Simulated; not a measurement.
Read the following structure.

```yaml
crystal:
  lattice:
    - [3.06903, 0.00000, 0.00000]
    - [0.00000, 3.06903, 0.00000]
    - [0.00000, 0.00000, 5.05728]
  atoms:
    - { symbol: Sb, position: [0.00000, 0.00000, 0.00000] }
    - { symbol: Sb, position: [0.50000, 0.50000, 0.50000] }
```

Question: Characterise the structure given above.

Answer: The element is antimony. The structure has I4/mmm (No. 139) symmetry and a body-centred tetragonal lattice. The cell holds two atoms.

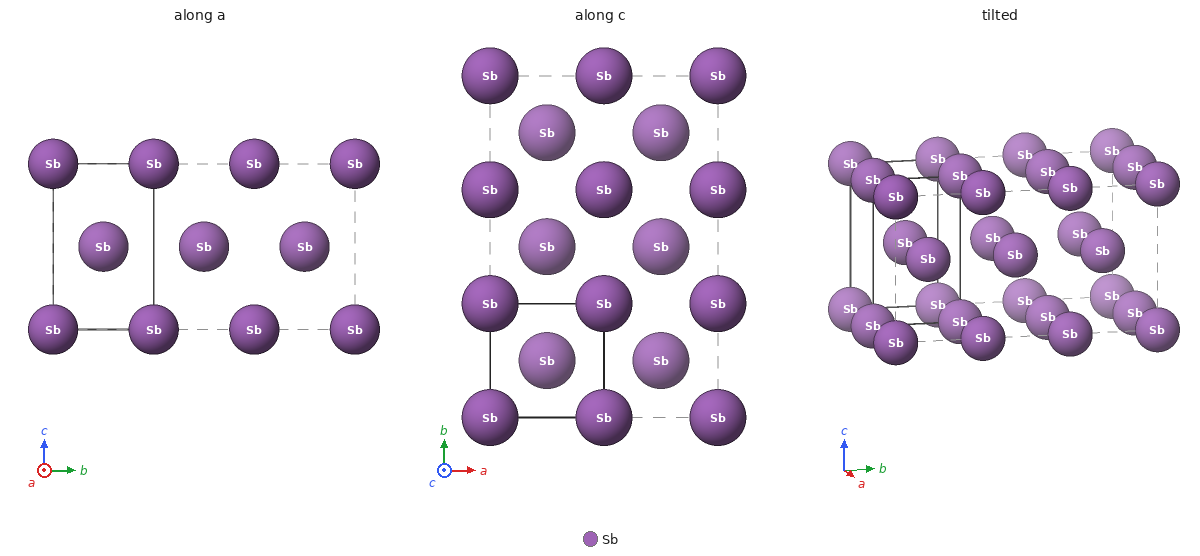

Spheres-only representation of a periodic structure, projected along the a axis, along the c axis and slightly off an axis. The structure is repeated 2×3×1 times; solid lines mark one conventional unit cell.

The cell started as a structure as deposited in the Crystallography Open Database. The cell was then strained or its atoms displaced on purpose. The program was used for an electronic-structure calculation on it.

At this level of theory the cell isn't at rest (compressed, at 8 GPa), so its distances can differ from those at equilibrium, the more so the softer the solid.

The run behind this needed 12 s (wall time) on one thread of Intel Xeon Platinum 8488C (Sapphire Rapids), with a peak memory of 0.49 GiB. Launch command: `dft run input.yaml --threads 1 --pin off --max-ram 3072MiB --backend cpu --events-out ev --progress --plain --runs-dir out`. The host was shared with other jobs. The program was a development build.
